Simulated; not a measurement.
# Band-structure calculation, with input and output: SrO (part 2 of 2)

The same run, continued: SrO (P6₃/mmc, 4 atoms in the cell); DFT, HSE06, plane waves, PAW, no spin polarisation; cutoff 420 eV, 6×6×4 k-mesh, fixed occupations. The structure derives from a Materials Project entry. The geometry comes from this level: r2SCAN.

File bands.tsv
```
# k_distance	band_0	band_1	band_2	band_3	band_4	band_5	band_6	band_7	band_8	band_9	band_10	band_11	band_12	band_13	band_14	band_15	band_16	band_17	band_18	band_19	band_20
# fermi_ev = 4.991774
# lock_threshold_ev = 1e-6
# [0, 0, 0] at k_distance = 0.000000
# [0.5, 0, 0] at k_distance = 0.849551
# [0.3333333333, 0.3333333333, 0] at k_distance = 1.340039
# [0, 0, 0.5] at k_distance = 2.495564
# [0.5, 0, 0.5] at k_distance = 3.345115
# [0.3333333333, 0.3333333333, 0.5] at k_distance = 3.835604
# levels_relative_to = fermi_ev
# free_energy_ev = -8233.699948
# largest_residual_norms_ev = 9.700e-5 9.942e-5 3.116e-4 3.122e-4 4.632e-4 3.215e-4 3.245e-4 2.484e-4 2.130e-4 1.755e-4 1.587e-3 1.460e-3 2.209e-3 1.940e-3 1.090e-3 1.093e-3 1.123e-3 1.015e-3 1.281e-3 1.624e-3 1.718e-3
0.000000	-34.209102	-34.026148	-16.474207	-16.468728	-15.543464	-15.106500	-15.106500	-14.783275	-14.783275	-14.586188	-1.065275	-1.065275	-0.903442	-0.903442	-0.333596	0.000000	4.003698	7.818399	7.818399	8.753395	9.825364
0.849551	-34.127604	-34.066788	-17.370714	-17.302694	-15.259240	-15.208488	-14.892542	-14.792278	-14.109676	-13.889182	-1.184754	-0.879393	-0.359205	-0.359107	-0.326063	-0.257181	5.738094	6.350134	6.692023	8.854955	9.731424
1.340039	-34.094631	-34.094631	-17.391480	-17.391480	-15.407970	-15.048633	-15.048633	-14.851735	-13.834879	-13.834879	-0.968637	-0.968637	-0.406704	-0.351882	-0.351882	-0.051935	5.116396	5.200013	8.977714	9.148069	9.148069
2.495564	-34.116747	-34.116747	-17.040195	-17.040195	-14.943335	-14.943335	-14.943335	-14.943335	-14.230372	-14.230372	-1.304031	-1.304031	-1.100736	-1.100736	-1.100736	-1.100736	5.753510	5.753510	9.682653	9.682653	9.682653
3.345115	-34.095151	-34.095151	-17.703695	-17.703695	-15.028492	-15.028492	-14.679506	-14.679506	-13.716029	-13.716029	-1.686063	-1.686063	-0.917940	-0.917940	-0.424005	-0.424005	6.409117	6.409117	9.143084	9.143084	9.931704
3.835604	-34.092446	-34.092446	-17.754006	-17.754006	-15.135199	-15.135199	-14.632571	-14.632571	-13.596511	-13.596511	-1.667003	-1.667003	-0.873971	-0.873971	-0.371979	-0.371979	5.832384	5.832384	9.315838	9.315838	9.720889
```

File rho_z.tsv
```
# z_ang	rho[e/angstrom^3]
# format = dft-planar-average/11
# lattice	4.270019263	0.000000000	0.000000000
# lattice	-2.135009632	3.697945157	0.000000000
# lattice	0.000000000	0.000000000	5.144471818
# sites	4
# site	38	0.000000000	2.465296771	4.822942329
# site	38	2.135009632	1.232648386	2.250706420
# site	8	0.000000000	2.465296771	2.250706420
# site	8	2.135009632	1.232648386	4.822942329
0.000000	6.749793e-1
0.142902	5.176790e-1
0.285804	3.613979e-1
0.428706	2.354351e-1
0.571608	1.481945e-1
0.714510	9.651926e-2
0.857412	7.179189e-2
1.000314	6.719015e-2
1.143216	8.133259e-2
1.286118	1.184017e-1
1.429020	1.869777e-1
1.571922	2.937310e-1
1.714824	4.370081e-1
1.857726	5.988751e-1
2.000628	7.405508e-1
2.143530	8.259629e-1
2.286432	8.431357e-1
2.429334	7.915744e-1
2.572236	6.749793e-1
2.715138	5.176790e-1
2.858040	3.613979e-1
3.000942	2.354351e-1
3.143844	1.481945e-1
3.286746	9.651926e-2
3.429648	7.179189e-2
3.572550	6.719015e-2
3.715452	8.133259e-2
3.858354	1.184017e-1
4.001256	1.869777e-1
4.144158	2.937310e-1
4.287060	4.370081e-1
4.429962	5.988751e-1
4.572864	7.405508e-1
4.715766	8.259629e-1
4.858668	8.431357e-1
5.001570	7.915744e-1
```

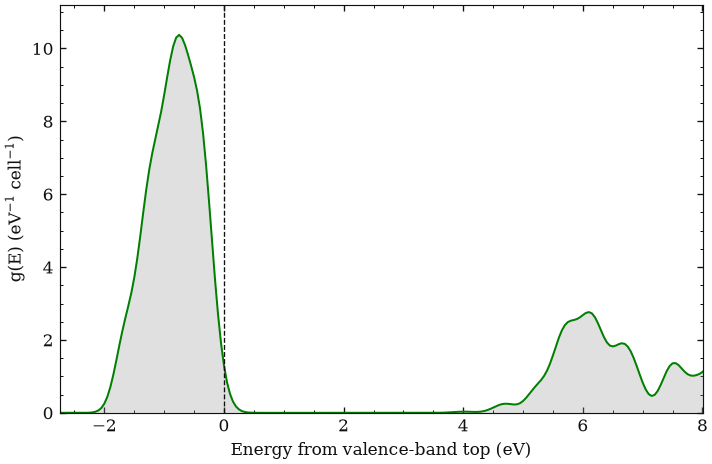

Density of states (the curve is built from the levels of the k mesh with Gaussians 0.4 eV wide, which also blur the band edges), with energies from the valence-band top. There is a gap of 4.00 eV on the k-point mesh. Small ripples come from the finite k-point mesh.

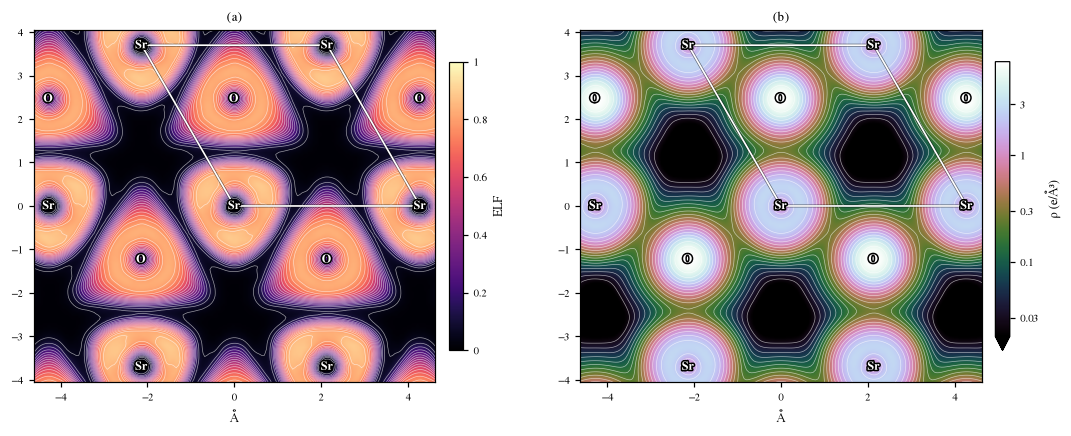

(a) electron localisation function; (b) valence pseudo-density on the (001) plane of the conventional cell. Atoms in the plane: Sr and O. Sr–O (2.47 Å): the density is about 0.29 e/Å³ at the midpoint; the ELF is about 0.10 at the midpoint, which marks ionic bonding with no shared pair. Away from the nuclei the density in this plane falls to 0.01 e/Å³ at its lowest. The strong features right at Sr lie inside the PAW spheres (semicore, d or f shells) and say nothing about bonding. The plotted fields are those of the smooth pseudo-waves, so they aren't physical inside the PAW spheres.

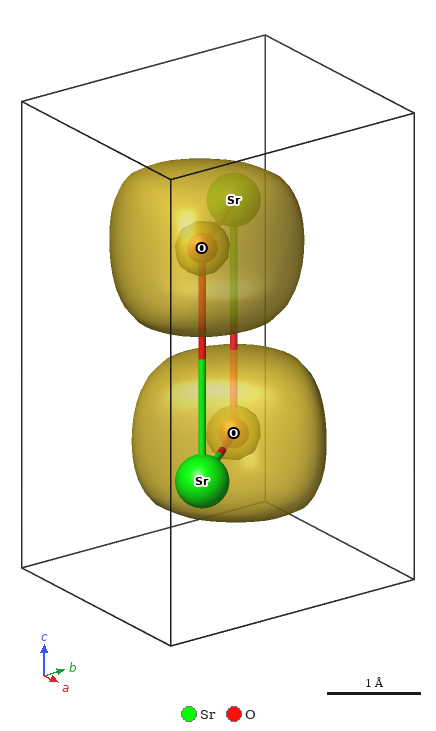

Isosurface of the electron localisation function at 0.6 (yellow), seen slightly off an axis. Core shells and regions of very low density are left out. Sticks mark near contacts. The outline is the cell set on symmetry axes. Values along some short contacts: Sr–O (2.47 Å): the ELF is about 0.10 at the midpoint, which marks two separate closed shells.

The run was set up as follows.

Input file
```yaml
crystal:
  lattice:
    - [4.2700192634, 0.0, 0.0]
    - [-2.1350096317, 3.6979451568, 0.0]
    - [0.0, 0.0, 5.144471818]
  atoms:
    - { symbol: Sr, position: [0.3333333333, 0.6666666667, 0.9375] }
    - { symbol: Sr, position: [0.6666666667, 0.3333333333, 0.4375] }
    - { symbol: O, position: [0.3333333333, 0.6666666667, 0.4375] }
    - { symbol: O, position: [0.6666666667, 0.3333333333, 0.9375] }
kpoints:
  mp_grid: { grid: [6, 6, 4] }
  band_path:
    path:
      - [0.0, 0.0, 0.0]
      - [0.5, 0.0, 0.0]
      - [0.3333333333, 0.3333333333, 0.0]
      - [0.0, 0.0, 0.5]
      - [0.5, 0.0, 0.5]
      - [0.3333333333, 0.3333333333, 0.5]
    npoints: 1
hamiltonian:
  xc: hse06
scf:
  occupations: { method: fixed }
  n_extra_bands: 5
output:
  forces: true
  stress: true
  eigenvalues: true
  write_density: true
  write_potential: true
  elf: true
  volumetric_format: npy
```

Launched with:
```bash
dft run input.yaml --threads 2 --pin off --max-ram 2211MiB --backend cpu --events-out ev --progress --plain --runs-dir out
```

Key numbers

```json
{"quantity": "outcome", "value": "converged"}
{"quantity": "space group (tolerance 0.01 Å)", "value": "P6₃/mmc (194)"}
{"quantity": "electrons treated", "value": "32"}
{"quantity": "free energy", "value": "−8233.6999 eV"}
{"quantity": "Fermi energy", "value": "4.992 eV"}
{"quantity": "gap on the k-point mesh", "value": "4.00 eV"}
{"quantity": "pressure", "value": "−0.34 GPa"}
{"quantity": "largest force (length of the vector)", "value": "under 0.001 eV/Å"}
{"quantity": "hardware", "value": "2 threads of Arm Neoverse V1, 24 GiB of memory available, shared host"}
{"quantity": "wall time", "value": "68 s (CPU time 2.2 min)"}
{"quantity": "peak memory", "value": "1.6 GiB"}
```

Notes

The program warns: the exchange loop's threshold is looser than advised for the stress; the SCF threshold is looser than advised for the printed stress.
